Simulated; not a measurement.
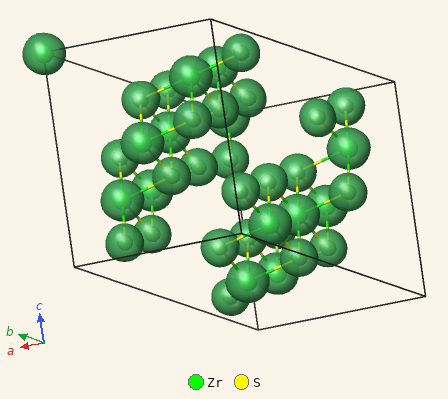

Figure. Zr$_{11}$S$_{24}$ (cell charge −1, with a compensating background) (cell with a defect). Isosurface of the valence pseudo-density at 0.8 e/Å³ (green), seen at an oblique angle. Sticks mark near contacts.

Spin-polarised.

The calculation used an electronic-structure code, DFT PBE, scalar-relativistic, plane waves, PAW.

The density is the valence pseudo-density of a PAW calculation; it isn't the true density close to the nuclei.

Question: How is the density connected at this value?

Answer: At this value the density breaks into separate islands; it holds about 50 % of the electrons treated as valence (semicore included). It bridges none of the near contacts. It is pinched off along the sampled Zr–S (2.46 Å), Zr–S (2.51 Å), Zr–S (2.56 Å) and Zr–S (2.62 Å) contacts. On the grid the lowest density along these lines, outside the cores, is 0.53 e/Å³ (Zr–S, 2.46 Å), 0.49 e/Å³ (Zr–S, 2.51 Å), 0.44 e/Å³ (Zr–S, 2.56 Å) and 0.39 e/Å³ (Zr–S, 2.62 Å).

Time and hardware: the PBE relaxation behind this (35 atoms in its input) took 49 s on 4 threads of AMD EPYC 9R45 (Zen 5), with a peak memory of 3.6 GiB. The host was shared, and the program was a development build.
